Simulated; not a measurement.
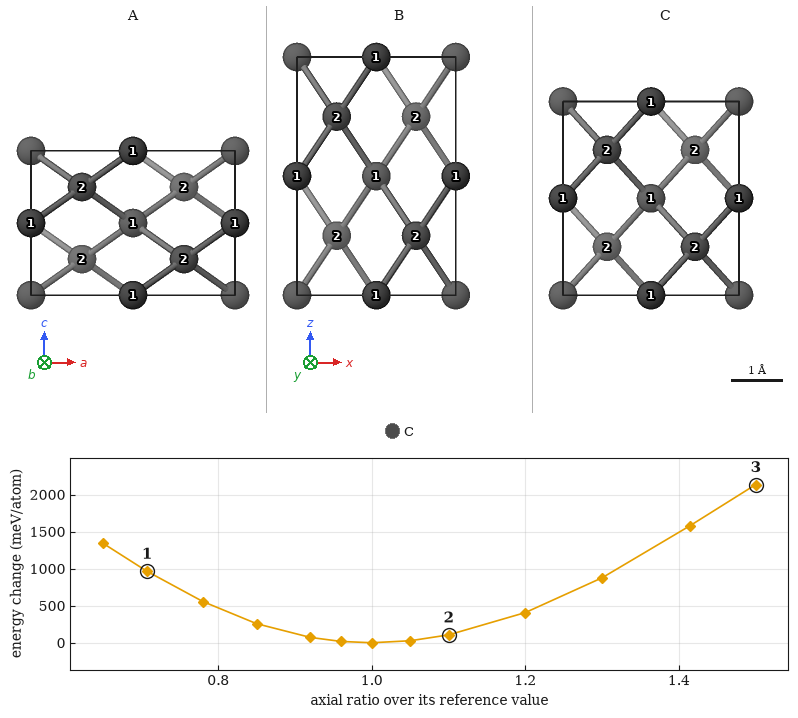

A scan of a crystal of C (Fd-3m): the ratio of the cell's length along z to its lengths across, counted as 1 for the reference, is changed at fixed volume (a tetragonal or Bain path), with the atoms kept at their fractional coordinates. x, y and z are the Cartesian axes of the input. The frames are shuffled; the numbered points of the plot belong to them. Style: ball-and-stick. Shown: the conventional cell (4 times the calculation's cell), along the b axis. Lengths and directions refer to the drawn axes.

Theory: DFT PBE, scalar-relativistic, plane waves, PAW. Set-up: plane-wave cutoff 420 eV; k-point mesh 12 × 12 × 12; occupations gaussian; smearing width 0.05 eV; no spin polarisation. Energies (free energies at the smearing named) are counted from the relaxed crystal.

Match the frames to the points.

Point 1 is frame A (the relative ratio 0.707, 965 meV/atom); 2 is frame C (the relative ratio 1.10, 106 meV/atom); 3 is frame B (the relative ratio 1.50, 2134 meV/atom). The lowest computed point lies at the relative ratio 1.00 (0 meV/atom). The end points stand at 1341 meV/atom (0.65) and 2134 meV/atom (1.50). The distortion takes the space group from Fd-3m to I4_1/amd. At the relative ratio 1.50 the cell of the drawing goes a 3.571 → 3.120 Å, b 3.571 → 3.120 Å, c 3.571 → 4.680 Å. The band gap on the mesh, 4.15 eV in the reference, closes at 0.65, 0.707, 0.78, 1.414, 1.50.

Cost: 13 of the runs behind this (PBE single point; inputs of 2 atoms) needed 0.51 to 1.4 s of wall time each (median 0.96 s), on one thread of Arm Neoverse V2. Launch command: `dft run input.yaml --threads 1 --pin off --max-ram 2560MiB --backend cpu --events-out ev --progress --plain --runs-dir out`. The hosts were shared, so the times are rough. The program was a development build.
